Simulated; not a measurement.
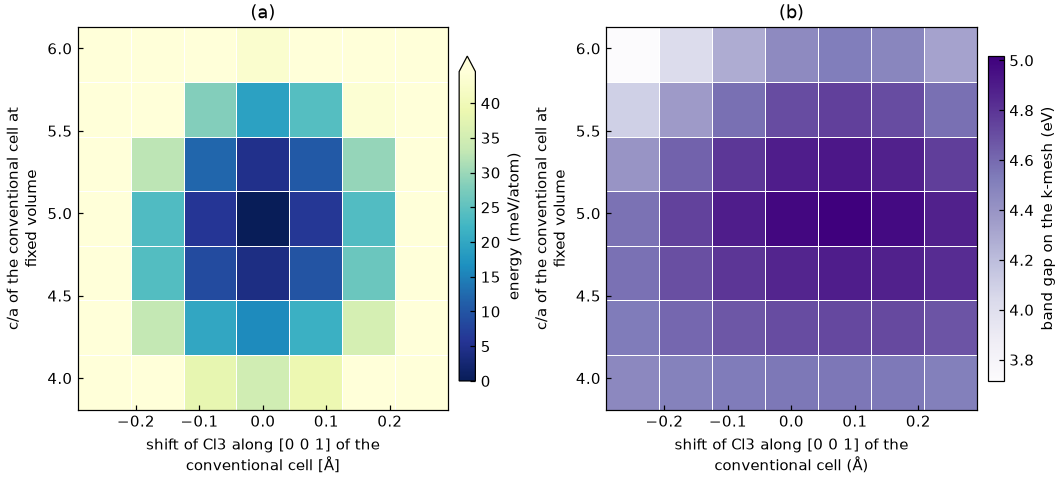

KNaCl₂ (R-3m, No. 166; 4 atoms in the cell). The energy is mapped over a free internal coordinate and the cell. First axis: shift of Cl3 along [0 0 1] of the conventional cell, Cartesian (0 0 1), its symmetry partners moved as symmetry demands (measured in the relaxed cell). Second axis: c/a of the conventional cell at fixed volume. Nothing is relaxed (all other coordinates fixed). The scan uses a 7 × 7 grid. Points are written as (first, second). Energies: meV/atom, counted from the lowest grid point. The calculation used an electronic-structure code, DFT PBEsol, scalar-relativistic, plane waves, PAW. Settings: cutoff 520 eV, k-mesh 6×6×6, fermi-dirac smearing 0.35 eV, no spin polarisation.

Panel (a) is the energy and panel (b) the computed band gap on the k-mesh on the same grid.

Drawn: one coloured cell a grid point, one colour for all values above the top of the scale.

### How does the band gap on the k-mesh vary over the map, and what is it at the lowest grid point?

It runs from 3.71 eV at (−0.250 Å, 5.962) to 5.02 eV at (0.083 Å, 4.968). At the lowest grid point, (0.000 Å, 4.968), it is 4.98 eV.

The run behind this (4 atoms in its input) took 4.7 min (wall time) on one thread of Arm Neoverse V1. The command was `dft run input.yaml --threads 1 --pin off --max-ram 2048MiB --backend cpu --events-out ev --progress --plain --runs-dir out`. The host was shared with other jobs. The program was a development build.
